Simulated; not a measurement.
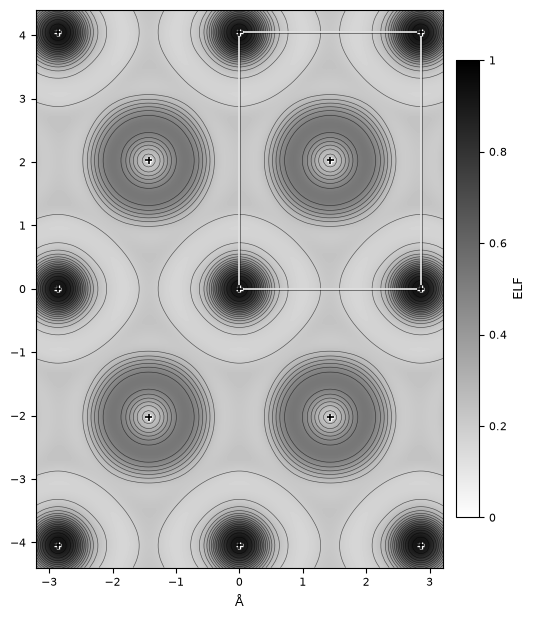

The electron localisation function on a plane through atoms (crosses mark nuclei in the plane).

Theory: DFT PBEsol, scalar-relativistic, plane waves, PAW.

Candidates:
A. Co₂Ge, a = 3.95 Å, b = 3.95 Å, c = 4.93 Å, α = 90.00°, β = 90.00°, γ = 120.00°. Space group P6₃/mmc; a cell that goes back to a database of computed crystals (as listed there, or changed since), not necessarily the ambient phase; computed without spin polarisation.
B. TiSe, a = 3.32 Å, b = 3.32 Å, c = 6.72 Å, α = 90.00°, β = 90.00°, γ = 120.00°. Space group P6₃/mmc; computed pressure about 4 GPa in this cell; computed without spin polarisation.
C. CuPd, a = 2.86 Å, b = 2.86 Å, c = 2.86 Å, α = 90.00°, β = 90.00°, γ = 90.00°. Space group Pm-3m; computed pressure about 25 GPa in this cell; computed without spin polarisation.

Q: Which candidate gave the map?

A: Candidate C: CuPd on the (110) plane of the conventional cell, which holds Cu and Pd. Cu–Pd (2.48 Å): the ELF is about 0.20 at the midpoint; no localised pair shows between them.

Run times: 3 timed runs behind this (inputs of 2 to 6 atoms) needed 27 s to 2.8 min of wall time each, on one thread of Arm Neoverse N1 or Arm Neoverse V1. The hosts were shared, so the times are rough. The program was a development build.
